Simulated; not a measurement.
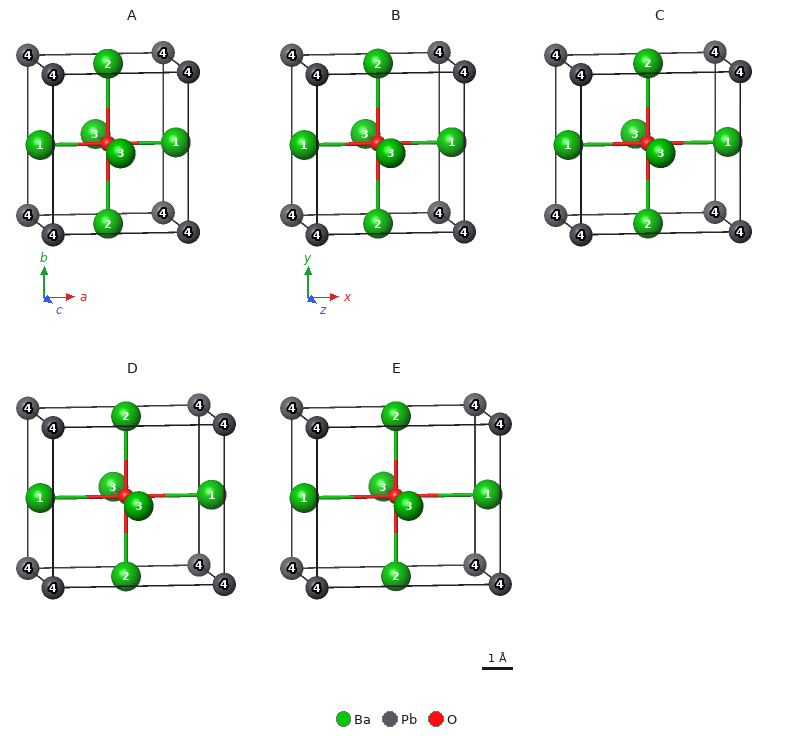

A scan of crystalline Ba₃PbO (Pm-3m) along one coordinate. x, y and z are the Cartesian axes of the input. A ball-and-stick model of the cell of the calculation, seen along the c axis, with a slight tilt.

Computed with DFT r2SCAN, scalar-relativistic, plane waves, PAW. (plane-wave cutoff 500 eV; k-point mesh 10 × 10 × 10; occupations gaussian; smearing width 0.15 eV; no spin polarisation). Energies (free energies at the smearing named) are counted from the cell as listed in its source, which wasn't relaxed.

Which coordinate changes from frame to frame?

Answer. The cell is strained along x alone, with the atoms kept at their fractional coordinates. In the frames the strain is −0.15 (A), −0.075 (B), 0.00 (C), 0.075 (D), 0.15 (E). Their energies are 296.0 meV/atom, 65.0 meV/atom, 0.0 meV/atom, 25.6 meV/atom, 97.2 meV/atom.

Timing: 8 of the runs behind this (r2SCAN single point; inputs of 5 atoms) took 67 s to 2.8 min of wall time each (median 1.8 min), on one thread of Arm Neoverse V1. The hosts were shared, so the times are rough. The program was a development build.
